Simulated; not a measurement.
# WS₂: a changed input and its effect

System: WS₂ (slab, 6 atoms in the cell).
Method of run A: DFT PBE+D3(BJ), scalar-relativistic, plane waves, PAW, PAW set soft_1, no spin polarisation.

The structure derives from an entry of the Crystallography Open Database. Text and figures count atoms from 1; the logs count them from 0 in places.

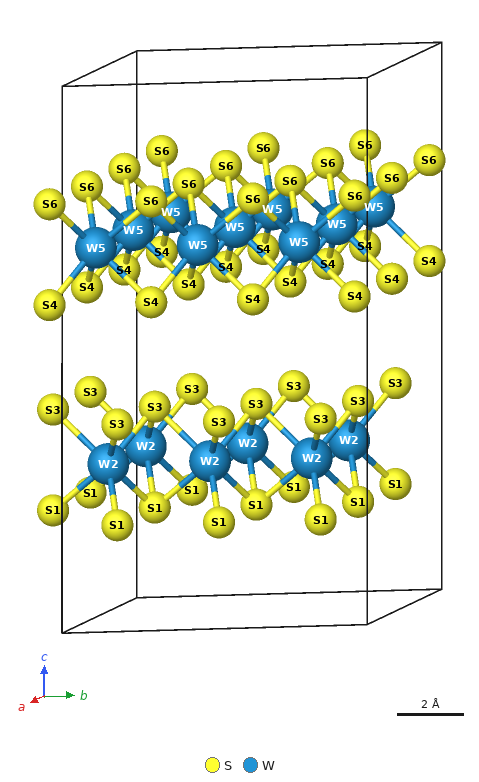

Figure 1. The input geometry (ball-and-stick view of the 2 × 3 repeat of the cell, with the vacuum cut short, seen slightly off an axis; bonded neighbours outside the cell are drawn too; atoms are numbered from 1 in the order of the input). An atom can appear more than once, as a periodic image. Near neighbours in the periodic cell (some may lie outside the picture): S has 3 W at 2.41 Å; W has 6 S at 2.41 Å.

## Input, run A
```yaml
crystal:
  lattice:
    - [3.1595457497, 0.0, 0.0]
    - [-1.5797728749, 2.7362468836, 0.0]
    - [0.0, 0.0, 23.8042575719]
  atoms:
    - { symbol: S, position: [0.3333333333, 0.6666666667, 0.1890418126] }
    - { symbol: W, position: [0.6666666667, 0.3333333333, 0.2552511581] }
    - { symbol: S, position: [0.3333333333, 0.6666666667, 0.3214605103] }
    - { symbol: S, position: [0.3333333333, 1.0, 0.4806757258] }
    - { symbol: W, position: [0.0, 1.3333333333, 0.5468850713] }
    - { symbol: S, position: [0.3333333333, 1.0, 0.6130944235] }
basis:
  ecutwfc: 420
kpoints:
  mp_grid: { grid: [9, 9, 1] }
hamiltonian:
  xc: pbe
  pseudopotentials: { kind: paw, paw: { folder: soft_1 } }
  dispersion: d3bj
scf:
  occupations: { method: gaussian, width: 0.05 }
output:
  forces: true
  eigenvalues: true
  write_density: true
  write_potential: true
  elf: true
  volumetric_format: npy
efield:
  axis: 3
  dipole_correction: true
  ramp_width: 0.04
```

Command:
```bash
dft run input.yaml --threads 1 --pin off --max-ram 3072MiB --backend cpu --events-out ev --progress --plain --runs-dir out
```

Hardware: 1 thread of Arm Neoverse N1, 24 GiB of memory available, shared host.

## Output, shortened to warnings, some set-up lines, iterations and results (run A)
```
WARN: The input density's exchange-correlation potential varies sharply where the density is thin. Do not read a vacuum level from v_tot or v_xc, or from such a field of the output density. On a cell that repeats whose density bears no net charge and no dipole along the vacuum's axis use v_es (v_loc + v_h of the components); under efield.dipole_correction with no amplitude use v_es + v_field, …
Basis set: ecut = 420 eV, 3979 PW (Γ), exchange–correlation on 48×48×320 points (8 copies of the dense FFT grid, shifted against one another)
Symmetry: 1 space group operations
k-points: 41 of 81 (time reversal used)
Initial density: superposition of atomic densities (neutral atoms: chi_scale 0, normalization atom)
[...]
SCF iter   1: F=—  HF=-24387.939608 eV  |F-HF|=—  |Δ(HF+E_count)|=         —  Δρ=3.41e-2  dr2=2.73e0  ethr=3.10e-3  p=0.000 e·Å  D=4.15e-7 V/Å  ΔV_dip=-0.00 eV  …
SCF iter   2: F=—  HF=-24387.195920 eV  |F-HF|=—  |Δ(HF+E_count)|=   7.44e-1  Δρ=1.50e-2  dr2=5.32e-1  ethr=3.10e-3  p=-0.000 e·Å  D=-2.54e-4 V/Å  ΔV_dip=0.01 eV  …
SCF iter   3: F=—  HF=-24387.253078 eV  |F-HF|=—  |Δ(HF+E_count)|=   5.72e-2  Δρ=1.25e-2  dr2=9.24e-1  ethr=1.02e-3  p=0.001 e·Å  D=7.65e-4 V/Å  ΔV_dip=-0.02 eV  …
SCF iter   4: F=—  HF=-24387.114212 eV  |F-HF|=—  |Δ(HF+E_count)|=   1.39e-1  Δρ=5.56e-3  dr2=5.31e-2  ethr=1.02e-3  p=-0.001 e·Å  D=-9.02e-4 V/Å  ΔV_dip=0.02 eV  …
SCF iter   5: F=—  HF=-24387.128876 eV  |F-HF|=—  |Δ(HF+E_count)|=   1.47e-2  Δρ=2.93e-3  dr2=2.23e-1  ethr=1.02e-4  p=0.005 e·Å  D=4.76e-3 V/Å  ΔV_dip=-0.11 eV  …
SCF iter   6: F=—  HF=-24387.107886 eV  |F-HF|=—  |Δ(HF+E_count)|=   2.10e-2  Δρ=5.11e-4  dr2=1.68e-3  ethr=1.02e-4  p=0.000 e·Å  D=3.16e-4 V/Å  ΔV_dip=-0.01 eV  …
SCF iter   7: F=—  HF=-24387.107908 eV  |F-HF|=—  |Δ(HF+E_count)|=   2.22e-5  Δρ=1.31e-4  dr2=1.30e-4  ethr=3.23e-6  p=0.001 e·Å  D=9.51e-4 V/Å  ΔV_dip=-0.02 eV  …
SCF iter   8: F=—  HF=-24387.107970 eV  |F-HF|=—  |Δ(HF+E_count)|=   6.22e-5  Δρ=1.79e-4  dr2=5.54e-4  ethr=2.50e-7  p=-0.002 e·Å  D=-2.10e-3 V/Å  ΔV_dip=0.05 eV  …
SCF iter   9: F=—  HF=-24387.107889 eV  |F-HF|=—  |Δ(HF+E_count)|=   8.08e-5  Δρ=3.90e-5  dr2=5.96e-6  ethr=2.50e-7  p=-0.000 e·Å  D=-7.57e-5 V/Å  ΔV_dip=0.00 eV  …
SCF iter  10: F=—  HF=-24387.107817 eV  |F-HF|=—  |Δ(HF+E_count)|=   7.22e-5  Δρ=2.30e-5  dr2=3.43e-6  ethr=1.15e-8  p=0.000 e·Å  D=6.63e-6 V/Å  ΔV_dip=-0.00 eV  …
SCF iter  11: F=—  HF=-24387.107817 eV  |F-HF|=—  |Δ(HF+E_count)|=   3.24e-7  Δρ=1.40e-5  dr2=1.29e-6  ethr=6.59e-9  p=0.000 e·Å  D=4.79e-6 V/Å  ΔV_dip=-0.00 eV  …
SCF iter  12: F=—  HF=-24387.107817 eV  |F-HF|=—  |Δ(HF+E_count)|=   1.64e-7  Δρ=5.70e-6  dr2=1.45e-7  ethr=2.49e-9  p=-0.000 e·Å  D=-2.03e-6 V/Å  ΔV_dip=0.00 eV  …
SCF iter  13: F=-24387.107817 eV  HF=-24387.107817 eV  |F-HF|=3.48e-8  |Δ(HF+E_count)|=   9.88e-9  Δρ=2.67e-6  dr2=3.95e-8  ethr=1.92e-10  p=-0.000 e·Å  D=-1.63e-6 V/Å  …
SCF 1 converged in 13 iterations: F = -24387.107817 eV  dr2 = 3.95e-8
WARN: The input density's exchange-correlation potential varies sharply where the density is thin. Do not read a vacuum level from v_tot or v_xc, or from such a field of the output density. On a cell that repeats whose density bears no net charge and no dipole along the vacuum's axis use v_es …
SCF converged after 13 iterations
Free energy (F): -24387.107817 eV
Harris-Foulkes:  -24387.107817 eV  (|F-HF|=3.48e-8)
Internal energy: -24387.107817 eV  (E = F + TS)
E sigma→0 (E₀):  -24387.107817 eV
Fermi energy:    3.967318 eV
Dipole field:    D = 0.000008 V/Å  (p = 0.000009 e·Å, saw-weighted, corrected)
Work function:   Φ+ = 4.6856 eV   Φ− = 4.6858 eV
[...]
```

The input of run B differs as follows (lines with − go, lines with + come):
```diff
-basis:
-  ecutwfc: 420
+  symmetry: { detect: false }
-  mp_grid: { grid: [9, 9, 1] }
+  mp_grid: { grid: [9, 9, 1], shift: [0.5, 0.5, 0.0] }
+  initial_density: { chi_scale: 0.1 }
-  write_density: true
-  write_potential: true
-  elf: true
-  volumetric_format: npy
```

Predict how the results change.

The free energy of run B is 0.07 meV per atom lower, the joint effect of these numerical settings. The SCF takes 14 iterations against 13. The two runs start from different initial densities, which also moves the count.

## Output, shortened to warnings, some set-up lines, iterations and results (run B)
```
Basis set: ecut = 420 eV, 3979 PW (Γ), exchange–correlation on 48×48×320 points (8 copies of the dense FFT grid, shifted against one another)
Symmetry: 1 space group operations
k-points: 41 of 81 (time reversal used)
Initial density: superposition of atomic densities (chi_scale 0.1, normalization cell, long waves kept (reshape's long-wave potential 0.15 eV rms))
[...]
SCF iter   1: F=—  HF=-24387.972779 eV  |F-HF|=—  |Δ(HF+E_count)|=         —  Δρ=2.98e-2  dr2=3.08e0  ethr=3.10e-3  p=-0.000 e·Å  D=-1.37e-4 V/Å  ΔV_dip=0.00 eV  …
SCF iter   2: F=—  HF=-24387.509600 eV  |F-HF|=—  |Δ(HF+E_count)|=   4.63e-1  Δρ=2.00e-2  dr2=2.47e0  ethr=3.10e-3  p=0.000 e·Å  D=1.61e-4 V/Å  ΔV_dip=-0.00 eV  …
SCF iter   3: F=—  HF=-24387.302601 eV  |F-HF|=—  |Δ(HF+E_count)|=   2.07e-1  Δρ=1.46e-2  dr2=1.17e0  ethr=3.10e-3  p=-0.000 e·Å  D=-3.91e-4 V/Å  ΔV_dip=0.01 eV  …
SCF iter   4: F=—  HF=-24387.137806 eV  |F-HF|=—  |Δ(HF+E_count)|=   1.65e-1  Δρ=6.87e-3  dr2=2.01e-1  ethr=2.26e-3  p=0.000 e·Å  D=3.71e-4 V/Å  ΔV_dip=-0.01 eV  …
SCF iter   5: F=—  HF=-24387.178893 eV  |F-HF|=—  |Δ(HF+E_count)|=   4.11e-2  Δρ=5.35e-3  dr2=7.52e-1  ethr=3.87e-4  p=-0.004 e·Å  D=-3.50e-3 V/Å  ΔV_dip=0.08 eV  …
[... 5 lines ...]
SCF iter  11: F=—  HF=-24387.108265 eV  |F-HF|=—  |Δ(HF+E_count)|=   1.39e-7  Δρ=2.09e-5  dr2=7.71e-7  ethr=5.17e-9  p=-0.000 e·Å  D=-3.38e-5 V/Å  ΔV_dip=0.00 eV  …
SCF iter  12: F=—  HF=-24387.108265 eV  |F-HF|=—  |Δ(HF+E_count)|=   4.22e-9  Δρ=1.04e-5  dr2=1.31e-7  ethr=1.48e-9  p=-0.000 e·Å  D=-1.05e-5 V/Å  ΔV_dip=0.00 eV  …
SCF iter  13: F=—  HF=-24387.108265 eV  |F-HF|=—  |Δ(HF+E_count)|=   3.61e-8  Δρ=3.66e-6  dr2=1.03e-7  ethr=1.92e-10  p=0.000 e·Å  D=1.05e-6 V/Å  ΔV_dip=-0.00 eV  …
SCF iter  14: F=-24387.108265 eV  HF=-24387.108265 eV  |F-HF|=1.35e-9  |Δ(HF+E_count)|=   5.34e-9  Δρ=2.02e-6  dr2=6.22e-9  ethr=1.92e-10  p=0.000 e·Å  D=2.74e-6 V/Å  …
SCF 1 converged in 14 iterations: F = -24387.108265 eV  dr2 = 6.22e-9
SCF converged after 14 iterations
Free energy (F): -24387.108265 eV
Harris-Foulkes:  -24387.108265 eV  (|F-HF|=1.35e-9)
Internal energy: -24387.108265 eV  (E = F + TS)
E sigma→0 (E₀):  -24387.108265 eV
Fermi energy:    3.932063 eV
Dipole field:    D = -0.000019 V/Å  (p = -0.000021 e·Å, saw-weighted, corrected)
Work function:   Φ+ = 4.7212 eV   Φ− = 4.7208 eV
Levels:          The Fermi level and band energies are counted from a zero that moves with the ramp; work functions are not
--- Per-component energies (eV) ---
  E_band       = -794.325302
  E_kinetic    = 1268.452226
  E_local      = -28588.916313  (includes V_loc(G=0)·N_el)
  E_nonlocal   = 87.599919
  E_hartree    = 13797.889118
  E_xc         = -891.832654
  E_vxc        = -794.744270  (∫ρ·V_xc dr)
  E_paw        = -19589.381103  (= ΣΔE_a)
  E_vpaw       = -362.499781  (= ΣTr[D̂ρ^β])
  E_aug_tail   = 0.000309  (compensation charges beyond the density's cutoff)
  E_efield     = 0.000000  (sawtooth field / dipole correction)
  E_vefield    = 0.000000  (∫n·V_field dr)
  E_ewald      = 9531.140773
  E_disp       = -2.060541  (pairwise vdW)
  E_smearing   = -0.000000  (= −TS)
  E_closure    = -0.000000  (closes the sum)
  Σ components = -24387.108265   (vs F -24387.108265, Δ=0.00e0)
--- Forces (eV/Å), atoms counted from 1 ---
  atom   1  S      0.00009353     0.00047179     0.00674415
  atom   2  W      0.00081222    -0.00389107     0.03919058
  atom   3  S      0.00192752    -0.00611370     0.05964121
  atom   4  S     -0.00192734     0.00611367    -0.05964759
  atom   5  W     -0.00081218     0.00389111    -0.03916570
  atom   6  S     -0.00009381    -0.00047188    -0.00675024
  max |Σ_I F_I| component: 1.24e-5 eV/Å
```

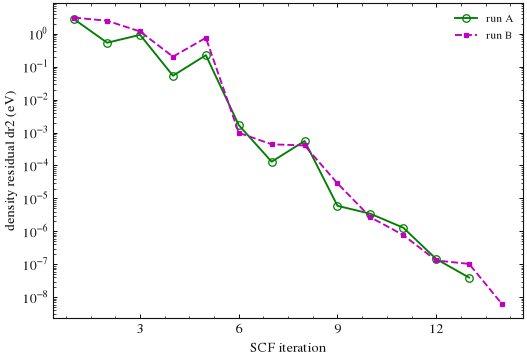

Figure 2. Convergence of the two runs: density residual dr2 against the SCF iteration. Run A takes 13 iterations in all, and run B takes 14.

## The two runs side by side

| quantity | run A | run B |
| --- | --- | --- |
| outcome | converged | converged |
| free energy per atom (eV) | −4064.5180 | −4064.5180 |
| gap on the mesh (eV) | 1.84 | 1.84 |
| work function (eV) | 4.69 | – |
| largest force (eV/Å) | 0.061 | 0.060 |
| SCF iterations | 13 | 14 |
| irreducible k-points | 41 | 41 |
| plane waves at Γ | 3979 | 3979 |
| wall time (shared host) | 66 s | 65 s |

For both runs: Spin–orbit coupling is left out, which matters for W. For run A: Warnings: the exchange-correlation potential is rough where the density is thin.
